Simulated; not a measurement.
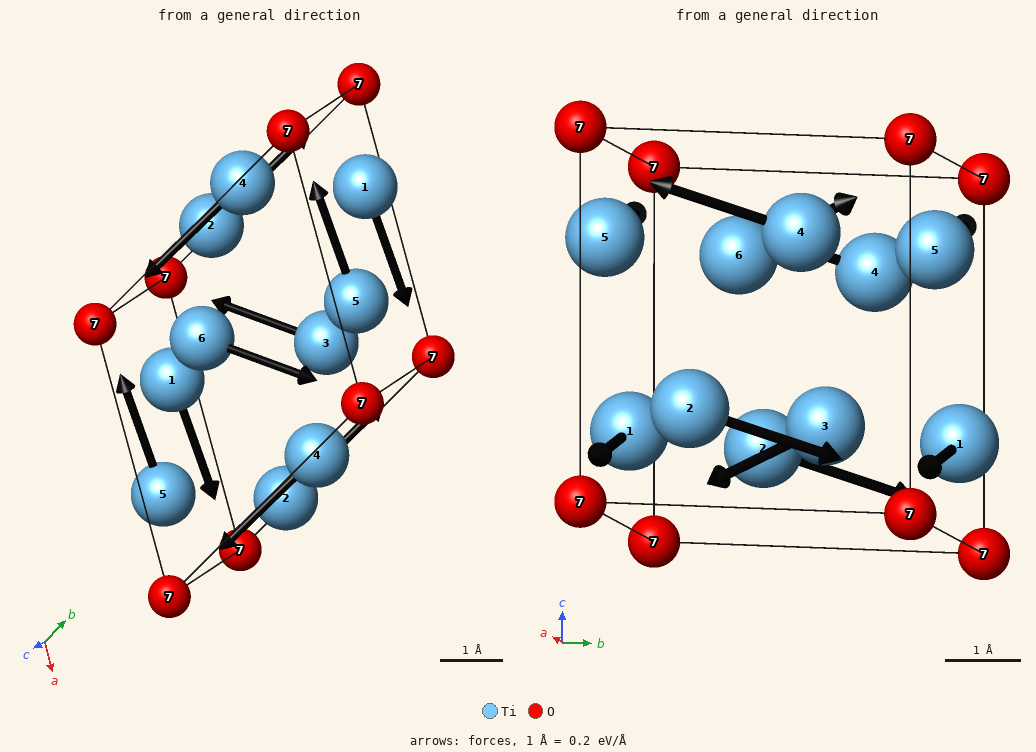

The figure gives a spheres-only picture of the atoms, viewed from two general directions. The lines enclose the simulation cell; boundary atoms appear with their images. The arrows are the computed forces on the atoms.

System: Ti6O. Computational set-up: unnamed code, DFT PBEsol, scalar-relativistic, plane waves, PAW, plane-wave cutoff 420 eV, the zone sampled with 12×12×8 points, Gaussian smearing of 0.15 eV, no spin polarisation.

Q: Do the forces show a relaxed structure?

A: No. The atoms still feel forces of up to about 0.35 eV/Å, far above a usual threshold of 0.01 to 0.03 eV/Å.

The structure was taken from a structure as deposited in the Crystallography Open Database. The cell was then strained or its atoms displaced on purpose. An electronic-structure calculation with the program was run on it.

Cost: the PBEsol single point behind this (7 atoms in its input) took 58 s of wall time on 2 threads of Intel Xeon at 2.5 GHz (Skylake/Cascade Lake), with a peak memory of 0.69 GiB. The host was shared, and the program was a development build.
